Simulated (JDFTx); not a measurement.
# Run report: CsBr, band-structure run

System: CsBr (2 atoms in the cell).
Method: Kohn-Sham DFT of a periodic cell, LDA, PseudoDojo-SR-LDA-0.4.1-standard, no spin polarisation (JDFTx 1.7.0 (patched build)).

The structure derives from a Materials Project entry.

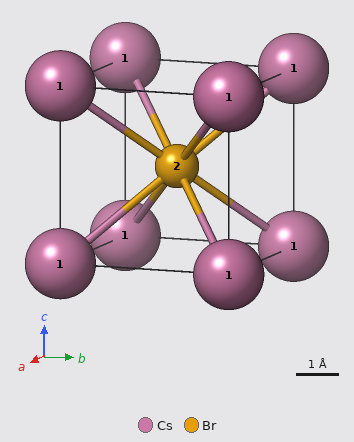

Fig. 1: The structure as given in the input (ball-and-stick view of the cell of the calculation, seen slightly off an axis; atoms are numbered from 1 in the order of the input). An atom can appear more than once, as a periodic image.

Input:
```
lattice \
    8.1742413144     0.0000000000     0.0000000000 \
    0.0000000000     8.1742413144     0.0000000000 \
    0.0000000000     0.0000000000     8.1742413144
coords-type Lattice
ion Cs     0.0000000000     0.0000000000     0.0000000000 1
ion Br     0.5000000000     0.5000000000     0.5000000000 1

ion-species pseudo/Cs.upf
ion-species pseudo/Br.upf
elec-cutoff 24 192
elec-ex-corr lda-PW
elec-smearing Fermi 0.0018374661
elec-n-bands 14
electronic-minimize nIterations 30 energyDiffThreshold 1e-06
davidson-band-ratio 1.3
forces-output-coords Cartesian
include path.kpoints
symmetries none
fix-electron-density run.$VAR

dump-name bands.$VAR
dump End Ecomponents EigStats BandEigs Kpoints Forces
```

File path.kpoints:
```
kpoint +0.0000000000 +0.0000000000 +0.0000000000 0.020000000000
kpoint +0.0000000000 +0.0833333333 +0.0000000000 0.020000000000
kpoint +0.0000000000 +0.1666666667 +0.0000000000 0.020000000000
kpoint +0.0000000000 +0.2500000000 +0.0000000000 0.020000000000
kpoint +0.0000000000 +0.3333333333 +0.0000000000 0.020000000000
kpoint +0.0000000000 +0.4166666667 +0.0000000000 0.020000000000
kpoint +0.0000000000 +0.5000000000 +0.0000000000 0.020000000000
kpoint +0.0833333333 +0.5000000000 +0.0000000000 0.020000000000
kpoint +0.1666666667 +0.5000000000 +0.0000000000 0.020000000000
kpoint +0.2500000000 +0.5000000000 +0.0000000000 0.020000000000
kpoint +0.3333333333 +0.5000000000 +0.0000000000 0.020000000000
kpoint +0.4166666667 +0.5000000000 +0.0000000000 0.020000000000
kpoint +0.5000000000 +0.5000000000 +0.0000000000 0.020000000000
kpoint +0.4444444444 +0.4444444444 +0.0000000000 0.020000000000
kpoint +0.3888888889 +0.3888888889 +0.0000000000 0.020000000000
kpoint +0.3333333333 +0.3333333333 +0.0000000000 0.020000000000
kpoint +0.2777777778 +0.2777777778 +0.0000000000 0.020000000000
kpoint +0.2222222222 +0.2222222222 +0.0000000000 0.020000000000
kpoint +0.1666666667 +0.1666666667 +0.0000000000 0.020000000000
kpoint +0.1111111111 +0.1111111111 +0.0000000000 0.020000000000
kpoint +0.0555555556 +0.0555555556 +0.0000000000 0.020000000000
kpoint +0.0000000000 +0.0000000000 +0.0000000000 0.020000000000
kpoint +0.0454545455 +0.0454545455 +0.0454545455 0.020000000000
kpoint +0.0909090909 +0.0909090909 +0.0909090909 0.020000000000
kpoint +0.1363636364 +0.1363636364 +0.1363636364 0.020000000000
kpoint +0.1818181818 +0.1818181818 +0.1818181818 0.020000000000
kpoint +0.2272727273 +0.2272727273 +0.2272727273 0.020000000000
kpoint +0.2727272727 +0.2727272727 +0.2727272727 0.020000000000
kpoint +0.3181818182 +0.3181818182 +0.3181818182 0.020000000000
kpoint +0.3636363636 +0.3636363636 +0.3636363636 0.020000000000
kpoint +0.4090909091 +0.4090909091 +0.4090909091 0.020000000000
kpoint +0.4545454545 +0.4545454545 +0.4545454545 0.020000000000
kpoint +0.5000000000 +0.5000000000 +0.5000000000 0.020000000000
kpoint +0.4500000000 +0.5000000000 +0.4500000000 0.020000000000
kpoint +0.4000000000 +0.5000000000 +0.4000000000 0.020000000000
kpoint +0.3500000000 +0.5000000000 +0.3500000000 0.020000000000
kpoint +0.3000000000 +0.5000000000 +0.3000000000 0.020000000000
kpoint +0.2500000000 +0.5000000000 +0.2500000000 0.020000000000
kpoint +0.2000000000 +0.5000000000 +0.2000000000 0.020000000000
kpoint +0.1500000000 +0.5000000000 +0.1500000000 0.020000000000
kpoint +0.1000000000 +0.5000000000 +0.1000000000 0.020000000000
kpoint +0.0500000000 +0.5000000000 +0.0500000000 0.020000000000
kpoint +0.0000000000 +0.5000000000 +0.0000000000 0.020000000000
kpoint +0.5000000000 +0.5000000000 +0.0000000000 0.020000000000
kpoint +0.5000000000 +0.5000000000 +0.0833333333 0.020000000000
kpoint +0.5000000000 +0.5000000000 +0.1666666667 0.020000000000
kpoint +0.5000000000 +0.5000000000 +0.2500000000 0.020000000000
kpoint +0.5000000000 +0.5000000000 +0.3333333333 0.020000000000
kpoint +0.5000000000 +0.5000000000 +0.4166666667 0.020000000000
kpoint +0.5000000000 +0.5000000000 +0.5000000000 0.020000000000
```

Hardware: 1 thread of Arm Neoverse V1, 24 GiB of memory available, shared host.

Command:
```bash
jdftx -c 1 -i bands.in -o bands.out
```

What the program printed:
```
*************** JDFTx 1.7.0 (patched build) ***************

Input parsed successfully to the following command list (including defaults):
[... the input with its defaults ...]

---------- Initializing the Grid ----------
R =
[      8.17424            0            0  ]
[            0      8.17424            0  ]
[            0            0      8.17424  ]
unit cell volume = 546.188
G =
[   0.768657          0          0  ]
[          0   0.768657          0  ]
[          0          0   0.768657  ]
Minimum fftbox size, Smin = [  52  52  52  ]
Chosen fftbox size, S = [  54  54  54  ]

---------- Initializing tighter grid for wavefunction operations ----------
R =
[      8.17424            0            0  ]
[            0      8.17424            0  ]
[            0            0      8.17424  ]
unit cell volume = 546.188
G =
[   0.768657          0          0  ]
[          0   0.768657          0  ]
[          0          0   0.768657  ]
Minimum fftbox size, Smin = [  40  40  40  ]
Chosen fftbox size, S = [  40  40  40  ]

---------- Exchange Correlation functional ----------
Initalized Slater LDA exchange.
Initalized Perdew-Wang LDA correlation.

---------- Setting up pseudopotentials ----------
Width of ionic core gaussian charges (only for fluid interactions / plotting) set to 0

Reading pseudopotential file 'pseudo/Cs.upf':
  'Cs' pseudopotential, 'SLA  PW   NOGX NOGC' functional
  Generated using ONCVPSP code by D. R. Hamann
  9 valence electrons, 3 orbitals, 8 projectors, 1001 radial grid points, with lMax = 3
    5S    l: 0   occupation:  2.0   eigenvalue: -0.988495
    5P    l: 1   occupation:  6.0   eigenvalue: -0.500015
    6S    l: 0   occupation:  1.0   eigenvalue: -0.081769
  WARNING: large normalization error in atomic orbital 2s (integral: 0.969179).
  Core radius for overlap checks: 2.04 bohrs.

Reading pseudopotential file 'pseudo/Br.upf':
  'Br' pseudopotential, 'SLA  PW   NOGX NOGC' functional
  Generated using ONCVPSP code by D. R. Hamann
  7 valence electrons, 2 orbitals, 6 projectors, 1001 radial grid points, with lMax = 2
    4S    l: 0   occupation:  2.0   eigenvalue: -0.746748
    4P    l: 1   occupation:  5.0   eigenvalue: -0.294086
  Core radius for overlap checks: 1.88 bohrs.

Initialized 2 species with 2 total atoms.

Folded 50 k-points by 1x1x1 to 50 k-points.

---------- Setting up k-points, bands, fillings ----------
No reducable k-points.
Computing the number of bands and number of electrons
Calculating initial fillings.
nElectrons:  16.000000   nBands: 14   nStates: 50

----- Setting up reduced wavefunction bases (one per k-point) -----
average nbasis = 3063.920 , ideal nbasis = 3067.279

---------- Setting up ewald sum ----------
Optimum gaussian width for ewald sums = 2.905266 bohr.
Real space sum over 1331 unit cells with max indices [  5  5  5  ]
Reciprocal space sum over 2197 terms with max indices [  6  6  6  ]

---------- Allocating electronic variables ----------
Reading n from file 'run.n' ... done
Initializing wave functions:  linear combination of atomic orbitals
Note: number of bands (14) exceeds available atomic orbitals (9)

----------- Band structure minimization -------------
Minimization will be done independently for each quantum number.

---- Minimization of quantum number:     0  [ +0.0000000 +0.0000000 +0.0000000 ]  0.040000000 ----
BandDavidson: Iter:   0  Eband: +0.095857945233157
BandDavidson: Iter:   1  Eband: +0.057422377252888  dEband: -3.843557e-02
BandDavidson: Iter:   2  Eband: +0.045570672757709  dEband: -1.185170e-02
BandDavidson: Iter:   3  Eband: +0.040141163664618  dEband: -5.429509e-03
[... 1052 lines of inner loops ...]
BandDavidson: Iter:  15  Eband: +0.045966983443235  dEband: -1.277802e-06
BandDavidson: Iter:  16  Eband: +0.045966024618196  dEband: -9.588250e-07
BandDavidson: Converged (dEband<1.000000e-06)
	FillingsUpdate:  mu: +0.194229281  nElectrons: 16.000000

Dumping 'bands.eigStats' ...
	eMin: -0.632808 at state 21 ( [ +0.000000 +0.000000 +0.000000 ] spin 0 )
	HOMO: +0.095735 at state 43 ( [ +0.500000 +0.500000 +0.000000 ] spin 0 )
	mu  : +0.194229
	LUMO: +0.243766 at state 21 ( [ +0.000000 +0.000000 +0.000000 ] spin 0 )
	eMax: +0.480538 at state 12 ( [ +0.500000 +0.500000 +0.000000 ] spin 0 )
	HOMO-LUMO gap: +0.148031
	Optical gap  : +0.148268 at state 21 ( [ +0.000000 +0.000000 +0.000000 ] spin 0 )
Done!
```

Key numbers:

| quantity | value |
| --- | --- |
| outcome | converged |
| space group (tolerance 0.01 Å) | Pm-3m (221) |
| electrons treated | 16 |
| gap on the band path | 4.03 eV |
| wall time | 43 s |
| peak memory | 0.09 GiB |

Notes on the run: WARNING: large normalization error in atomic orbital 2s (integral: 0.969179).
